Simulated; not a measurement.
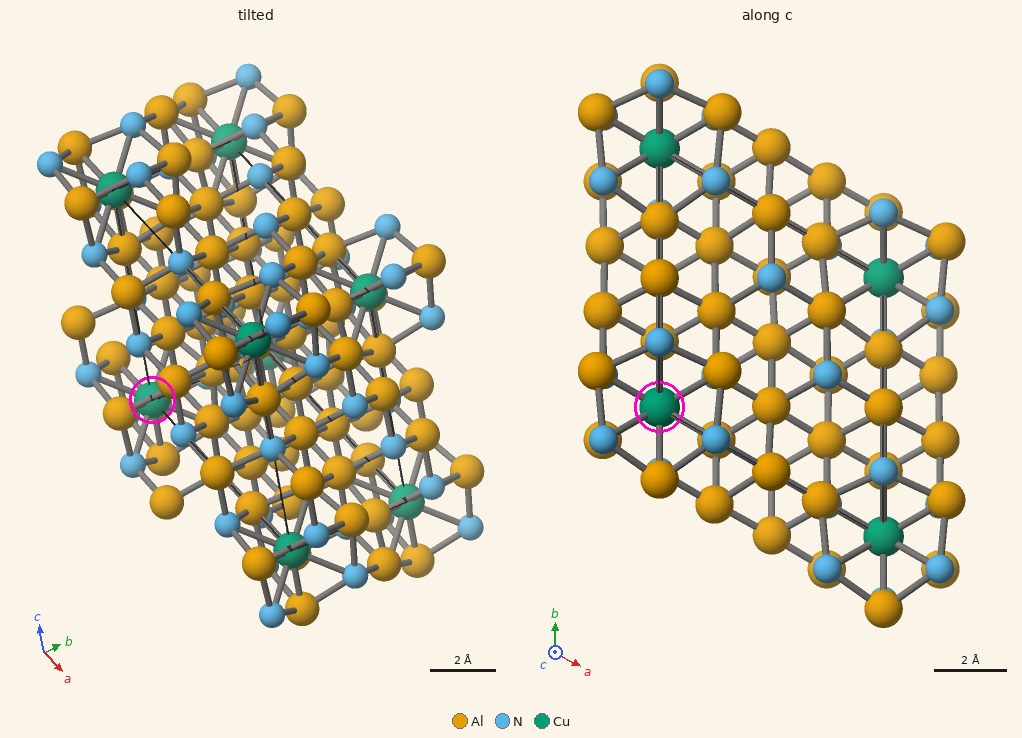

Drawn in the ball-and-stick manner and seen slightly off an axis and along the c axis. The box is the simulation cell; atoms on or close to its faces, edges and corners are drawn wherever they repeat. The bonded neighbours beyond the faces are included.

Unit-cell dimensions: a = 7.627 Å, b = 7.627 Å, c = 7.627 Å, α = 109.47°, β = 109.47°, γ = 109.47°.

The composition is Al16CuN16.

> Is the bonded network molecular, chain-like, layered or three-dimensional?

The bonds build a three-dimensional framework.

> Name the atom inside the ring and give its neighbours.

It is the only copper atom in the cell, bonded to six N and four Al (about 2.2 Å to N, 2.1 Å to Al).

Starting structure: a structure listed in the Materials Project, repeated into a supercell with a point defect put in. Later steps of the study changed the cell or its atoms. The atoms were relaxed in a fixed cell with DFT PBE, scalar-relativistic, plane waves, PAW.

Run time: the PBE relaxation behind this (33 atoms in its input) took 30 s on 4 threads of AMD EPYC 9R45 (Zen 5), with a peak memory of 1.2 GiB. Command: `dft run input.yaml --threads 4 --pin off --max-ram 10240MiB --backend cpu --events-out ev --progress --plain --runs-dir out`. The host was shared, and the program was a development build.
